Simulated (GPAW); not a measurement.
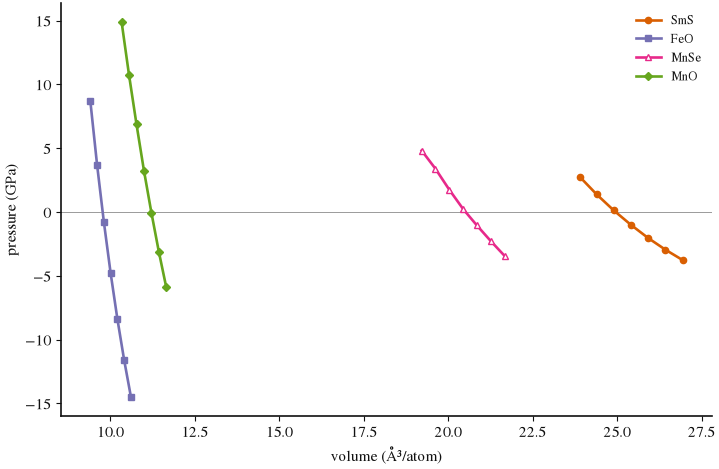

Computed with GPAW 26.7.0: PAW DFT in plane waves, on a grid or in atomic orbitals, collinear spins; energies at scaled volumes of the given cell, shape and fractions fixed, counted from the fit's minimum, third-order Birch-Murnaghan fit. Level: r2SCAN, collinear spin.

occupations Fermi–Dirac; smearing width 0.05 eV; potentials GPAW PAW data sets (gpaw data 1.2.1).

Figure. Pressure against volume, with one curve for each compound, for FeO, MnO, MnSe and SmS (all in space group Fm-3m (No. 225)).

Settings that differ: SmS: wave cutoff 800 eV, k mesh 6×6×6; FeO: wave cutoff 800 eV, k mesh 9×9×9; MnSe: wave cutoff 600 eV, k mesh 7×7×7; MnO: wave cutoff 800 eV, k mesh 8×8×8.

The fitted equilibrium volumes, smallest first, are FeO 9.811, MnO 11.227, MnSe 20.534, SmS 24.984 Å³/atom. The fitted bulk moduli, smallest first, are SmS 57.9, MnSe 68.5, MnO 161.4, FeO 209.2 GPa. For SmS, the pressure falls from 2.78 GPa at volume 23.89 Å³/atom to −3.76 GPa at 26.94 Å³/atom, and changes sign near 24.96 Å³/atom. For FeO, the pressure falls from 8.69 GPa at volume 9.41 Å³/atom to −14.49 GPa at 10.61 Å³/atom, and changes sign near 9.78 Å³/atom. For MnSe, the pressure falls from 4.82 GPa at volume 19.22 Å³/atom to −3.43 GPa at 21.67 Å³/atom, and changes sign near 20.52 Å³/atom.

Limits of the calculation: compensation charges of f shells cut short (SmS); the fit and the printed pressures may not fully agree, or the minimum may lie near the end of the range; may lie on a higher state (SmS).

Timing: 4 timed runs behind this (r2SCAN equation of state; inputs of 2 atoms) needed 6.6 to 12 min of wall time each, on one thread of various AMD EPYC, Arm Neoverse and Intel Xeon processors. The hosts were shared, so the times are rough.
